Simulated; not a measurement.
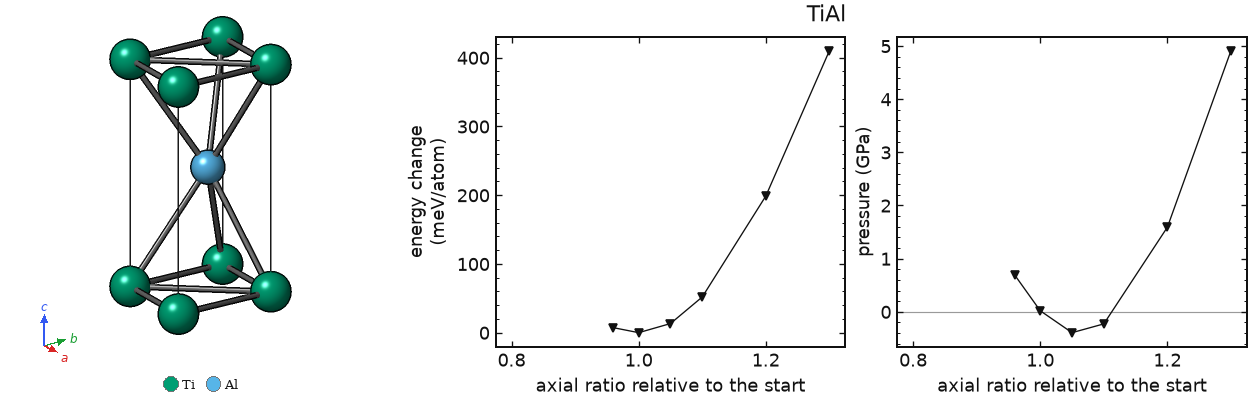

The plot gives the computed energy change and pressure against relative axial ratio for TiAl, space group P-6m2 (No. 187). The cell is drawn beside the plot.

The given structure:
```yaml
crystal:
  lattice:
    - [2.84782, 0.00000, 0.00000]
    - [-1.42391, 2.46629, 0.00000]
    - [0.00000, 0.00000, 4.61994]
  atoms:
    - { symbol: Ti, position: [0.00000, 0.00000, 0.00000] }
    - { symbol: Al, position: [0.33333, 0.66667, 0.50000] }
```

Method: deformation of a crystal at fixed volume, lengths along the axis scaled against those across it, fractional coordinates fixed, by plane-wave density functional theory with PAW datasets, free energies less that of the undisturbed cell, pressure positive in compression; scalar-relativistic. Level: PBEsol, no spin polarisation.

```json
{"setting": "wave cutoff", "value": "420 eV"}
{"setting": "k mesh", "value": "24×24×14"}
{"setting": "occupations", "value": "Gaussian"}
{"setting": "smearing width", "value": "0.15 eV"}
{"setting": "k shift", "value": "(0, 0, 0) (mesh steps)"}
{"setting": "start", "value": "relaxed"}
{"setting": "path", "value": "axial"}
{"setting": "axis direction", "value": "(0, 0, 1) (Cartesian unit vector)"}
```

The points at relative axial ratio 0.80, 0.85 and 0.92 are left out of the plot. What values does the calculation give there?

```csv
axial ratio relative to the start,energy change (meV/atom),pressure (GPa)
0.80,201,5.168
0.85,111,3.553
0.92,30,1.581
```

Keep in mind: the atomic fractions, and in a volume scan the shape, are frozen while scaling, which makes layered, chain and framework solids too stiff.

Run times: 9 of the runs behind this (PBEsol single point; inputs of 2 atoms) took 12 to 19 s of wall time each (median 13 s), on one thread of Arm Neoverse V2. Launch command: `dft run input.yaml --threads 1 --pin off --max-ram 2560MiB --backend cpu --events-out ev --progress --plain --runs-dir out`. The hosts were shared with other jobs. The program was a development build.
